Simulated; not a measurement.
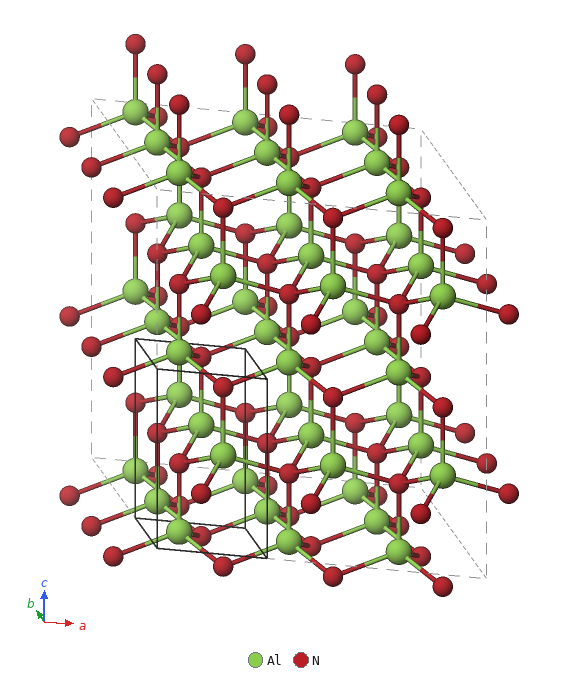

View slightly off an axis, drawn as a ball-and-stick model. One conventional unit cell is drawn solid; the view covers 3×3×2 cells. Some atoms of the next cells are drawn as well.

The composition is AlN.

> Which prototype does it follow?

Wurtzite.

> How is Al coordinated?

Four N in a tetrahedral arrangement.

> Which atoms are bonded to N?

Each N has four Al in a tetrahedral arrangement.

> How is the structure connected?

The bonds build a three-dimensional framework.

The initial geometry was a structure as deposited in the Crystallography Open Database. Earlier steps of the study, as a rule a relaxation of our own, may have changed the cell and positions, so they can lie some per cent off the listed ones. A calculation with the program used it as input.

Cost: a run of the PBE single point behind this (4 atoms in its input) needed 2.7 s (wall time) on one thread of Arm Neoverse V2. The host was shared, and the program was a development build.
